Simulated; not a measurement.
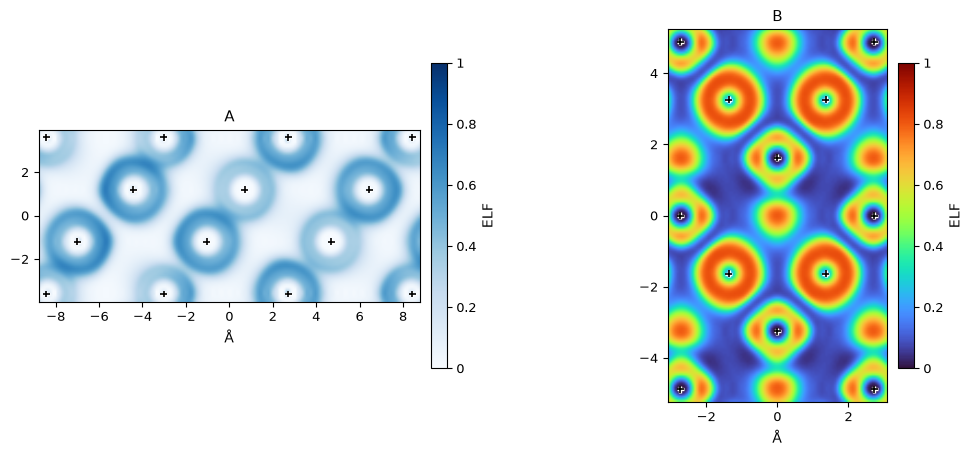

The electron localisation function of 2 systems, each on a plane through atoms (crosses mark nuclei in the plane).

All numbers below come from DFT PBEsol, scalar-relativistic, plane waves, PAW.

System 1: TiO, the (110) plane of the conventional cell. Space group P6₃/mmc; a cell that goes back to a database of computed crystals (as listed there, or changed since), not necessarily the ambient phase; computed without spin polarisation.

```yaml
crystal:
  lattice:
    - [2.81877, 0.00000, 0.00000]
    - [-1.40938, 2.44113, 0.00000]
    - [0.00000, 0.00000, 5.45627]
  atoms:
    - { symbol: Ti, position: [0.33333, 0.66667, 0.25000] }
    - { symbol: Ti, position: [0.66667, 0.33333, 0.75000] }
    - { symbol: O, position: [0.00000, 0.00000, 0.00000] }
    - { symbol: O, position: [0.00000, 0.00000, 0.50000] }
```

System 2: Ge₂Sb₂Te₅, the (110) plane of the conventional cell. Space group P-3m1; a structure from a database of computed crystals, not necessarily the ambient phase; changed on purpose from its base cell (volume × 0.97, shape and atoms relaxed).

### Which map belongs to which system?

Panel A is system 2, Ge₂Sb₂Te₅: the plane holds Ge, Sb and Te. Ge–Te (2.79 Å): the ELF peaks at about 0.70 between the atoms. Panel B is system 1, TiO: the plane holds Ti and O. Ti–O (2.12 Å): the ELF peaks at about 0.80 in the valence shell of O, 0.6 Å from its nucleus, and is about 0.10 at the midpoint: no shared electron pair shows on this line.

Wall time of the runs: PBEsol single point (4 atoms), 2.5 s; PBEsol fixed-volume relaxation (9 atoms), 2.3 min. They ran on 2 threads of Arm Neoverse V2. Launch command: `dft run input.yaml --threads 2 --pin off --max-ram 5120MiB --backend cpu --events-out ev --progress --plain --runs-dir out`. This isn't a like-for-like benchmark. The hosts were shared, so the times are rough. The program was a development build.
